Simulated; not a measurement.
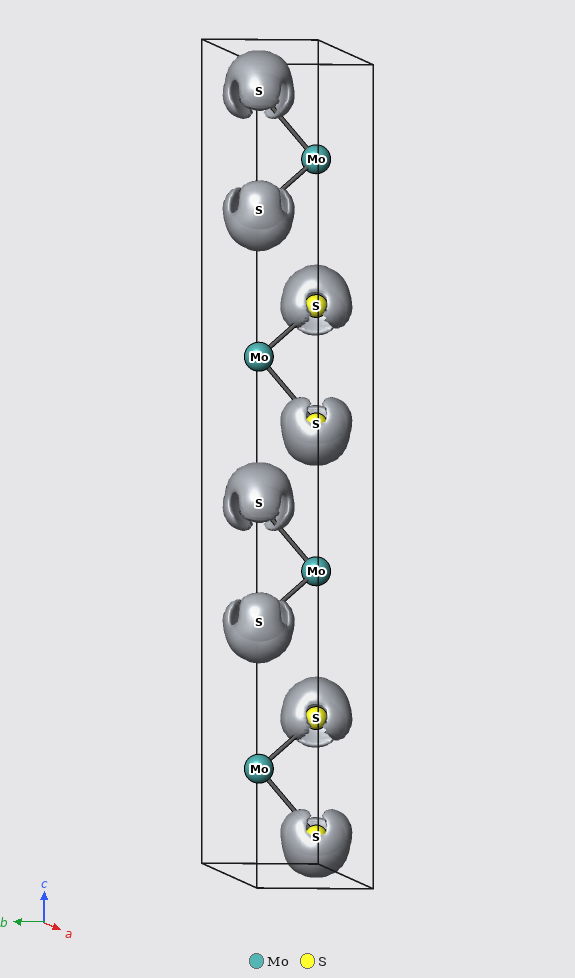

*MoS₂. Isosurface of the ELF at 0.8 (grey), seen at an oblique angle. Only the valence region is drawn (cores and ρ < 0.01 e/Å³ removed). Sticks mark near contacts.*

Space group P6₃/mmc (the run itself found P-3m1); a cell that goes back to a database of computed crystals (as listed there, or changed since), not necessarily the ambient phase; computed pressure about 20 GPa in this cell.

These are results of Kohn-Sham DFT of a periodic cell, LDA, built-in PAW, not measurements.

In a PAW calculation such maps are meaningful between the atoms, not at the nuclei.

Input file:

```
crystal:
  lattice:
    - [3.1837189491, 0.0, 0.0]
    - [-1.5918594745, 2.7571814884, 0.0]
    - [0.0, 0.0, 34.47923848]
  atoms:
    - { symbol: Mo, position: [0.3333333333, 0.6666666667, 0.09355563] }
    - { symbol: Mo, position: [0.3333333333, 0.6666666667, 0.72090303] }
    - { symbol: Mo, position: [0.6666666667, 0.3333333333, 0.27909697] }
    - { symbol: Mo, position: [0.6666666667, 0.3333333333, 0.90644437] }
    - { symbol: S, position: [0.6666666667, 0.3333333333, 0.0485463] }
    - { symbol: S, position: [0.6666666667, 0.3333333333, 0.67591175] }
    - { symbol: S, position: [0.3333333333, 0.6666666667, 0.23408966] }
    - { symbol: S, position: [0.3333333333, 0.6666666667, 0.86143131] }
    - { symbol: S, position: [0.6666666667, 0.3333333333, 0.13856869] }
    - { symbol: S, position: [0.6666666667, 0.3333333333, 0.76591034] }
    - { symbol: S, position: [0.3333333333, 0.6666666667, 0.32408825] }
    - { symbol: S, position: [0.3333333333, 0.6666666667, 0.9514537] }
hamiltonian:
  xc: lda
  pseudopotentials: { kind: paw }
kpoints:
  mp_grid: { grid: [7, 7, 1] }
scf:
  occupations: { method: fermi_dirac, width: 0.05 }
output:
  forces: true
  stress: true
  eigenvalues: true
  write_density: true
  write_potential: true
  elf: true
  volumetric_format: npy
relax:
  f_tol: 0.01
  max_steps: 40
  cell: { stress_tol: 0.05, p_target: 20.0 }
```

Run with:

```sh
dft run input.yaml --threads 4 --pin off --max-ram 11264MiB --backend cpu --events-out ev --progress --plain --runs-dir out
```

The fields are those of the run's last geometry, not of the input's.

Question: What do the ELF domains correspond to?

Answer: At this value the surface marks out eight regions wrapped around S (the valence shell of each), counted in one cell of 12 atoms. Any copies at cell faces, edges or corners count once.

Values along some short contacts:
Mo–S (2.33 Å): the ELF peaks at about 0.85 in the valence shell of S, 0.8 Å from its nucleus, and is about 0.45 at the midpoint.

Timing: a run of the LDA cell relaxation behind this (12 atoms in its input) took 87 s on 4 threads of Arm Neoverse V2, with a peak memory of 0.8 GiB. The host was shared, and the program was a development build.
